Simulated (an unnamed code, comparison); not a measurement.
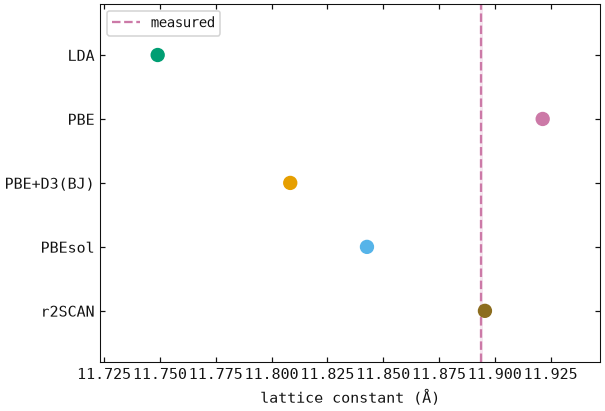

Plotted: lattice constant c (R-3m, standard setting, hexagonal axes) by several levels of theory beside the measured value for B₆As, space group R-3m (No. 166).

Calculation (unnamed code): density functional and related methods for the ideal system with static nuclei, beside a published experiment.

The measurement: powder X-ray diffraction, Cu K-alpha1; polycrystalline, synthesized from B and molten As at 5.2 GPa and 2100 K, recovered.

Settings: LDA: 420 eV, k mesh 6×6×6, own relaxed cell; PBE: 420 eV, k mesh 6×6×6, own relaxed cell; PBE+D3(BJ): 420 eV, k mesh 6×6×6, own relaxed cell; PBEsol: 420 eV, k mesh 6×6×6, own relaxed cell; r2SCAN: 500 eV, k mesh 6×6×6, own relaxed cell.

What is the measured value?

Answer. The measured value is 11.8940 ± 0.0007 Å.

Which level comes nearest, and how far is each from the measurement?

Answer. Nearest: r2SCAN. From nearest to farthest: r2SCAN 11.90 (under 0.05 % off); PBE 11.92 (+0.2 %); PBEsol 11.84 (−0.4 %); PBE+D3(BJ) 11.81 (−0.7 %); LDA 11.75 (−1.2 %) (values in Å).

Keep in mind: about the measurement and the calculation: same hexagonal-axes lattice constant of the same R-3m phase; measured on recovered powder, computed for static nuclei; runs made as convergence tests (coarser mesh, lower cutoff, thinner slab) are left out here.

Notes kept with the whole set of runs made for this paper; some concern runs or levels that aren't shown here:
- Warning in the output of PBE, cutoff lowered to 240 eV probe on 6×6×6, PBE, cutoff lowered to 240 eV relax on 6×6×6, PBE, cutoff lowered to 240 eV tight on 6×6×6: Warning: basis.ecutwfc = 240 eV is below the records' recommended 420 eV, and the density's cutoff is lower with it unless basis.ecutrho_ratio is high enough to keep the records' density cutoff: compare with a run at a higher cutoff
- The levels marked 'coarse k mesh' or 'cutoff lowered' are unconverged on purpose, to show what the saving costs.
- The runs used are flagged as follows: the cutoff lies below the one recommended for the datasets (PBE, cutoff lowered to 240 eV probe on 6×6×6, PBE, cutoff lowered to 240 eV relax on 6×6×6, PBE, cutoff lowered to 240 eV tight on 6×6×6).

The computed values:

```csv
source,lattice constant (Å)
LDA,11.75
PBE,11.92
PBE+D3(BJ),11.81
PBEsol,11.84
r2SCAN,11.90
measured,11.89
```

Wall-clock times with 14 atoms in the input, where recorded: r2SCAN single point, 6.6 s on 4 threads; PBE single point (2 runs), 2.6 to 14 s each on one thread; PBE+D3(BJ) cell relaxation, 10 s on 4 threads; PBEsol cell relaxation, 10 s on 4 threads; PBE cell relaxation (5 runs), 13 to 30 s each on 1 to 4 threads; LDA cell relaxation, 15 s on 4 threads; r2SCAN cell relaxation, 25 s on 4 threads. They ran on various Arm Neoverse and Intel Xeon processors. Launch command of the longest: `dft run input.yaml --threads 1 --pin off --max-ram 2560MiB --backend cpu --events-out ev --progress --plain --runs-dir out`. Each time covers all that its run computed. The hosts were shared, and the unnamed code was a development build.
